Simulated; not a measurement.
# Mg4SiSn: what the fields show

The calculation's input:

```
crystal:
  lattice:
    - [4.6606558764, 0.0, 0.0]
    - [0.0, 4.6606558764, 0.0]
    - [0.0, 0.0, 13.1823255]
  atoms:
    - { symbol: Mg, position: [0.0, 0.5, 0.375] }
    - { symbol: Si, position: [0.0, 0.0, 0.0] }
    - { symbol: Mg, position: [0.0, 0.5, 0.125] }
    - { symbol: Si, position: [0.5, 0.5, 0.25] }
    - { symbol: Mg, position: [0.5, 0.0, 0.125] }
    - { symbol: Mg, position: [0.5, 0.0, 0.375] }
    - { symbol: Mg, position: [0.0, 0.5, 0.875] }
    - { symbol: Sn, position: [0.0, 0.0, 0.5] }
    - { symbol: Mg, position: [0.0, 0.5, 0.625] }
    - { symbol: Sn, position: [0.5, 0.5, 0.75] }
    - { symbol: Mg, position: [0.5, 0.0, 0.625] }
    - { symbol: Mg, position: [0.5, 0.0, 0.875] }
basis:
  ecutwfc: 420
kpoints:
  mp_grid: { grid: [8, 8, 4] }
hamiltonian:
  xc: pbe
scf:
  occupations: { method: gaussian, width: 0.1 }
output:
  forces: true
  stress: true
  eigenvalues: true
  populations: true
  write_density: true
  write_potential: true
  elf: true
  volumetric_format: npy
relax:
  adjacent_minimum: "off"
  f_tol: 0.01
  max_steps: 45
  cell: { stress_tol: 0.05 }
```

Command:

```sh
dft run input.yaml --threads 2 --pin off --max-ram 5120MiB --backend cpu --events-out ev --progress --plain --runs-dir out
```

Below, planes, directions and counts refer to the conventional cell (a = 4.65 Å, b = 4.65 Å, c = 13.25 Å, α = 90.00°, β = 90.00°, γ = 90.00°).

The fields are those of the relaxed geometry.

Space group P4/nmm.

Level of theory: DFT PBE, scalar-relativistic, plane waves, PAW.

Core electrons are frozen (PAW), and the valence fields are smoothed inside the atomic spheres.

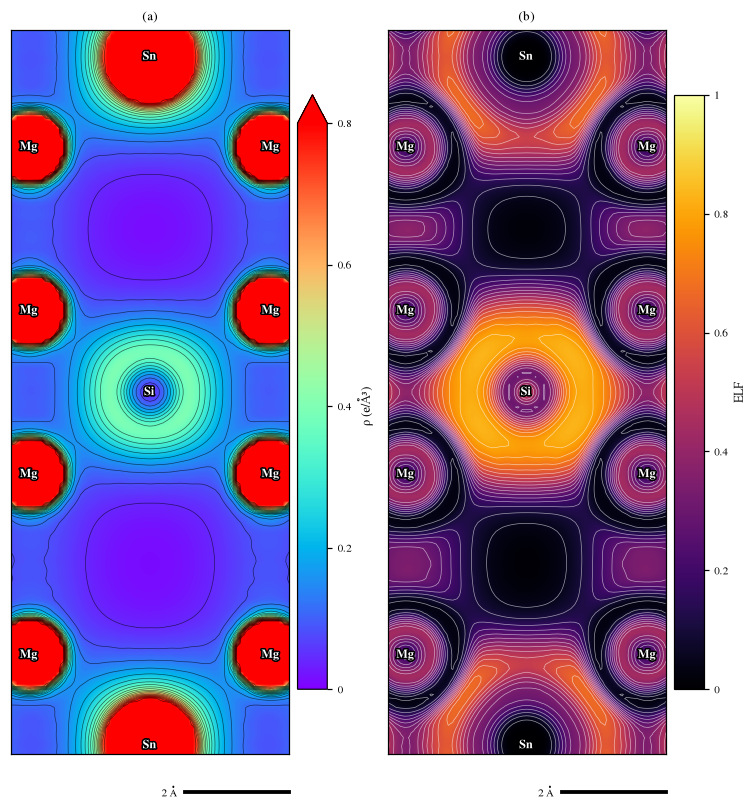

Figure 1. (a) valence electron density; (b) electron localisation function on the (010) plane of the conventional cell.

Question: What does the map show?

Answer: The plane passes through Si, Mg and Sn nuclei. Mg–Si (2.80 Å): ρ is about 0.21 e/Å³ halfway, with its minimum of 0.16 e/Å³ about 1.1 Å from Mg; the ELF peaks at about 0.85 in the valence shell of Si, 1.1 Å from its nucleus, and is about 0.80 at the midpoint. Mg–Sn (2.90 Å): ρ is about 0.22 e/Å³ halfway; the ELF peaks at about 0.65 in the valence shell of Sn, 1.5 Å from its nucleus, and is about 0.65 at the midpoint. Between the atoms the lowest density in this plane is 0.01 e/Å³.

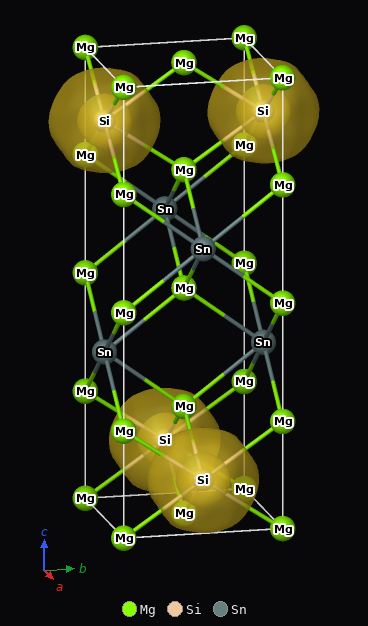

Figure 2. Isosurface of the ELF at 0.7 (yellow), seen slightly off an axis. Only the valence region is drawn (cores and ρ < 0.01 e/Å³ removed). Sticks mark near contacts.

Question: Identify the bonds, lone pairs and shells in this picture.

Answer: At this value the surface marks out two regions wrapped around Si (the valence shell of each), counted in one cell of 12 atoms. Any copies at cell faces, edges or corners count once.

Question: Metal or insulator at this level of theory?

Answer: It has no gap at the Fermi level at this level of theory.

Timing: the PBE cell relaxation behind this (12 atoms in its input) took 4 min on 2 threads of Intel Xeon Platinum 8259CL (Skylake/Cascade Lake), with a peak memory of 1.1 GiB. The host was shared, so the time is rough. The program was a development build.
